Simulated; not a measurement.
Single-point calculation, with input and output: BaTiO3 (part 2 of 2)

The same run, continued: BaTiO3 (slab, 20 atoms in the cell); DFT PBE, scalar-relativistic, plane waves, PAW, no spin polarisation; cutoff 420 eV, 7×5×1 k-mesh, Gaussian smearing of 0.05 eV. The structure derives from an entry of the Crystallography Open Database. It belongs to a series of runs on one base structure; here: extra bands: 30.

Geometry of the input (Å; fractional positions):
```
3.9724  0.0000  0.0000
0.0000  5.8318  0.0000
0.0000  0.0000  25.1655
O  0.5000  0.7348  0.2980
O  0.5000  0.2348  0.3019
Ba 0.0000  0.5116  0.3574
Ti 0.5000  0.0278  0.3574
O  0.0000  0.9873  0.3574
O  0.5000  0.2348  0.4129
O  0.5000  0.7348  0.4167
Ba 0.0000  0.0116  0.4722
Ti 0.5000  0.5278  0.4722
O  0.0000  0.4873  0.4722
O  0.5000  0.7348  0.5278
O  0.5000  0.2348  0.5316
Ba 0.0000  0.5116  0.5871
Ti 0.5000  0.0278  0.5871
O  0.0000  0.9873  0.5871
O  0.5000  0.2348  0.6426
O  0.5000  0.7348  0.6465
Ba 0.0000  0.0116  0.7020
Ti 0.5000  0.5278  0.7020
O  0.0000  0.4873  0.7020
```

**Output, continued**
```
--- Forces (eV/Å), atoms counted from 1 ---
  atom   1  O      0.00000000     0.79893562     1.54555562
  atom   2  O      0.00000000    -0.73433336     1.61259211
  atom   3  Ba     0.00000000     0.05729966    -1.99910940
  atom   4  Ti     0.00000000    -0.48365946    -3.63014891
  atom   5  O      0.00000000    -0.04705124     0.94807203
  atom   6  O      0.00000000     0.77145078     1.44011697
  atom   7  O      0.00000000    -0.55074165     1.29222870
  atom   8  Ba     0.00000000    -0.01708277    -0.92482654
  atom   9  Ti     0.00000000    -0.09596024    -2.06764162
  atom  10  O      0.00000000     0.00577243     0.59375685
  atom  11  O      0.00000000     0.54411888     1.28289617
  atom  12  O      0.00000000    -0.37317808     1.09830845
  atom  13  Ba     0.00000000     0.00305320    -0.99764091
  atom  14  Ti     0.00000000    -0.28733961    -2.21121712
  atom  15  O      0.00000000     0.01821913     0.83937190
  atom  16  O      0.00000000     0.23870003     1.71732233
  atom  17  O      0.00000000    -0.14485652     1.71279871
  atom  18  Ba     0.00000000    -0.00025246    -0.70653348
  atom  19  Ti     0.00000000     0.10412944    -2.98744422
  atom  20  O      0.00000000     0.19278020     1.44141743
  max |Σ_I F_I| component: 1.25e-4 eV/Å
--- Stress (GPa, compression-positive) ---
       -0.334657      -0.000000       0.000000
       -0.000000      -0.598181       0.595653
        0.000000       0.595654      -1.562036
  P = ⅓ Tr σ = -0.8316 GPa (-8.316 kbar)
--- Band table (eV; the first three rows and the last of 12) ---
  k-point 0: bands = ["-56.5426", "-56.2938", "-55.3665", "-54.0294", "-33.0612", "-32.8150", "-32.6397", "-32.6198", "-32.5981", "-32.5245", "-31.7000", "-31.6595", "-31.5877", "-30.3813", "-30.3045", "-30.2637", "-26.4743", "-24.9001", "-23.9030", "-22.9141", "-17.4438", "-17.1166", "-16.8506", "-16.4733", "-16.0714", "-15.7390", "-15.4429", "-15.0633", "-14.7713", "-14.3364", "-13.4099", "-13.1660", "-11.7492", "-11.5784", "-11.4612", "-10.1617", "-10.0287", "-9.9690", "-9.1581", "-9.0379", "-8.9658", "-8.1032", "-7.9941", "-7.9403", "-4.0758", "-3.8256", "-3.6428", "-3.0988", "-2.9371", "-2.9061", "-2.5792", "-2.3821", "-2.3145", "-2.2481", "-2.1269", "-2.0501", "-1.7936", "-1.7837", "-1.7667", "-1.5069", "-1.3012", "-1.1365", "-1.0779", "-1.0373", "-0.9358", "-0.7497", "-0.5658", "-0.1903", "-0.0798", "-0.0193", "0.1403", "0.2688", "0.3824", "0.7110", "1.0185", "1.1275", "1.1672", "1.5063", "1.7354", "1.8144", "1.8587", "2.0767", "2.1258", "2.3632", "2.5857", "2.9769", "3.2499", "3.3663", "3.6414", "3.9531", "3.9717", "4.2288", "4.2526", "4.6976", "4.8428", "4.9841", "5.3630", "5.4394", "5.5332", "5.6368", "5.7311", "5.8271", "5.9309", "6.3817", "6.5656", "6.8798", "7.0019", "7.0674", "7.1348", "7.2615"]
  k-point 1: bands = ["-56.5426", "-56.2938", "-55.3665", "-54.0294", "-33.0613", "-32.8150", "-32.6402", "-32.6195", "-32.5982", "-32.5244", "-31.7001", "-31.6596", "-31.5877", "-30.3814", "-30.3046", "-30.2637", "-26.4722", "-24.8974", "-23.9006", "-22.9122", "-17.4751", "-17.1596", "-16.8398", "-16.4662", "-16.0928", "-15.7508", "-15.4261", "-15.0777", "-14.7739", "-14.3328", "-13.3903", "-13.1709", "-11.6880", "-11.5591", "-11.4615", "-10.0920", "-10.0244", "-9.9708", "-9.0879", "-9.0335", "-8.9682", "-8.0355", "-7.9882", "-7.9441", "-4.0313", "-3.7000", "-3.6769", "-3.1097", "-2.9459", "-2.8594", "-2.6253", "-2.4941", "-2.3122", "-2.2099", "-2.1376", "-2.0901", "-1.9698", "-1.8159", "-1.7460", "-1.5770", "-1.3531", "-1.1492", "-1.1350", "-1.0360", "-0.9432", "-0.7890", "-0.7465", "-0.2704", "-0.1382", "-0.0826", "0.1539", "0.2359", "0.2888", "0.5667", "0.9958", "1.1209", "1.1336", "1.5764", "1.7432", "1.7989", "1.8758", "1.9620", "2.1834", "2.3814", "2.5986", "2.9989", "3.2313", "3.4007", "3.7076", "4.0027", "4.0509", "4.2117", "4.3446", "4.5754", "4.8723", "5.3158", "5.3783", "5.4661", "5.5594", "5.6292", "5.7146", "5.9609", "6.0994", "6.4658", "6.5458", "6.7612", "6.9059", "7.1677", "7.2271", "7.3093"]
  k-point 2: bands = ["-56.5426", "-56.2938", "-55.3665", "-54.0294", "-33.0615", "-32.8150", "-32.6410", "-32.6189", "-32.5983", "-32.5244", "-31.7002", "-31.6598", "-31.5877", "-30.3815", "-30.3047", "-30.2637", "-26.4688", "-24.8931", "-23.8967", "-22.9090", "-17.5265", "-17.2155", "-16.8328", "-16.4572", "-16.1261", "-15.7646", "-15.4064", "-15.0980", "-14.7787", "-14.3272", "-13.3533", "-13.1853", "-11.6272", "-11.4865", "-11.4620", "-10.0284", "-9.9737", "-9.9644", "-9.0345", "-8.9721", "-8.9622", "-7.9904", "-7.9504", "-7.9105", "-3.9771", "-3.7814", "-3.2656", "-3.1284", "-2.9548", "-2.9063", "-2.7717", "-2.6786", "-2.5350", "-2.2648", "-2.1506", "-2.0194", "-1.8879", "-1.8755", "-1.8140", "-1.6652", "-1.4543", "-1.2971", "-1.1969", "-1.1202", "-0.9800", "-0.8573", "-0.6850", "-0.4711", "-0.2579", "-0.1420", "-0.0841", "0.0261", "0.3141", "0.5706", "0.9396", "1.1138", "1.1821", "1.6119", "1.7072", "1.7734", "1.7859", "1.9210", "2.3651", "2.3891", "2.5226", "3.0359", "3.2090", "3.4266", "3.7576", "4.0395", "4.1931", "4.2123", "4.3971", "4.4604", "4.9151", "5.3976", "5.4213", "5.6208", "5.7156", "5.8172", "6.0857", "6.1216", "6.4440", "6.4829", "6.5375", "6.6359", "6.7943", "6.9217", "7.3258", "7.4258"]
  k-point 11: bands = ["-56.5416", "-56.2929", "-55.3656", "-54.0284", "-33.0588", "-32.8716", "-32.6380", "-32.6166", "-32.5957", "-32.5768", "-31.6976", "-31.6572", "-31.6394", "-30.3790", "-30.3165", "-30.3021", "-26.4053", "-24.8142", "-23.8179", "-22.8318", "-17.2054", "-16.9306", "-16.8272", "-16.1080", "-16.0445", "-15.7496", "-15.0955", "-15.0397", "-14.7961", "-13.9660", "-13.4058", "-13.1942", "-11.9532", "-11.6488", "-11.5219", "-10.3244", "-10.1973", "-10.0775", "-9.3151", "-9.1993", "-9.0736", "-8.2572", "-8.1529", "-8.0243", "-4.6724", "-4.1592", "-3.9630", "-3.7100", "-3.6570", "-3.5163", "-3.1331", "-3.0146", "-2.9622", "-2.8167", "-2.7297", "-2.5211", "-2.3258", "-2.1897", "-2.0225", "-1.8458", "-1.7478", "-1.4446", "-1.3615", "-1.2427", "-1.1215", "-1.0341", "-0.9775", "-0.7504", "-0.6775", "-0.3446", "-0.1077", "0.0683", "0.6408", "0.7383", "0.9917", "1.1314", "1.5380", "1.7300", "1.8848", "1.9467", "2.0168", "2.2025", "2.5819", "3.0959", "3.4091", "3.5868", "3.7673", "3.9436", "4.2775", "4.5576", "4.7225", "4.9066", "5.1154", "5.2896", "5.5171", "5.8366", "5.9474", "6.0179", "6.2232", "6.2511", "6.8432", "7.0333", "7.2478", "7.4019", "7.4184", "7.4725", "7.6844", "7.9218", "8.0663", "8.1626"]
```

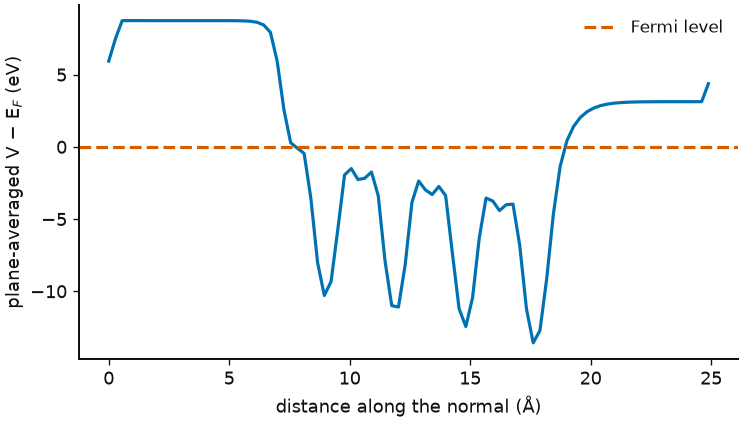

Plane average of the electrostatic potential energy of an electron across the cell, from the Fermi level. The vacuum level lies 3.12 eV above the Fermi level on the upper side and 8.73 eV on the lower.

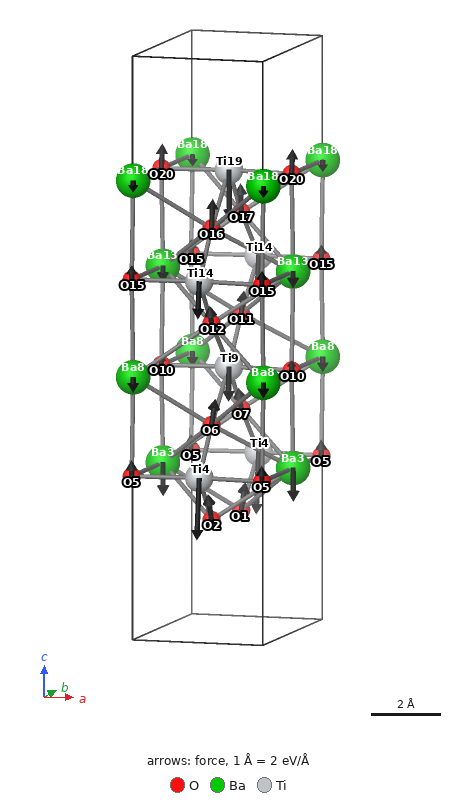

Forces on the atoms as black arrows (ball-and-stick view of the cell of the calculation, with the vacuum cut short, seen slightly off an axis; atoms are numbered from 1 in the order of the input). The largest act on Ti4 (3.66 eV/Å); Ti19 (2.99 eV/Å); Ti14 (2.23 eV/Å); Ti9 (2.07 eV/Å), among others. The geometry is not a stationary point of this energy.

**Summary**

```json
{"quantity": "outcome", "value": "converged"}
{"quantity": "electrons treated", "value": "160"}
{"quantity": "free energy", "value": "−40627.7049 eV"}
{"quantity": "work function, top face", "value": "3.12 eV"}
{"quantity": "work function, bottom face", "value": "8.73 eV"}
{"quantity": "Fermi energy", "value": "1.921 eV"}
{"quantity": "gap on the k-point mesh", "value": "none (metallic)"}
{"quantity": "work function (upper face)", "value": "3.12 eV"}
{"quantity": "largest force (length of the vector)", "value": "3.662 eV/Å"}
{"quantity": "wall time", "value": "72 s (CPU time 2.3 min)"}
{"quantity": "peak memory", "value": "1.4 GiB"}
```

**Notes**

The program warns: the density in the vacuum is higher than it should be, so vacuum levels may be off.

Hardware: 2 threads of Arm Neoverse V2. The host was shared with other jobs. The program was a development build.
